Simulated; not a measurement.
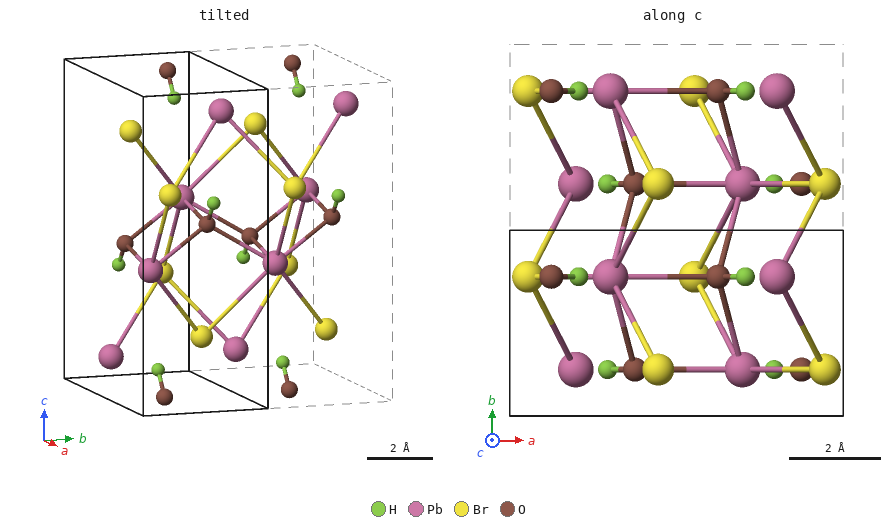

The figure gives a ball-and-stick picture of the atoms, viewed slightly off an axis and along the c axis. A block of 1×2×1 cells is shown, with one conventional unit cell in solid outline. Cell: a = 7.363 Å, b = 4.103 Å, c = 10.046 Å, α = 90.00°, β = 90.00°, γ = 90.00°.

Describe the crystal.

- It has the composition HPbBrO.
- The atoms follow space group Pnma (No. 62); the Bravais lattice is primitive orthorhombic.
- In the cell are 4 H, 4 Pb, 4 Br, 4 O, which makes 4 formula units.
- Taking every contact within bonding distance, one finds H 1, Pb 6, Br 3 and O 4.

Origin of the cell: a structure based on an entry of the Crystallography Open Database. Earlier steps of the study may have refined or changed the cell and positions. A calculation with the program used it as input.

Cost: the PBE+D3(BJ) single point with spin-orbit coupling behind this (16 atoms in its input) took 1.7 min of wall time on 4 threads of Arm Neoverse V2, with a peak memory of 3.2 GiB. The host was shared, so the time is rough. The program was a development build.
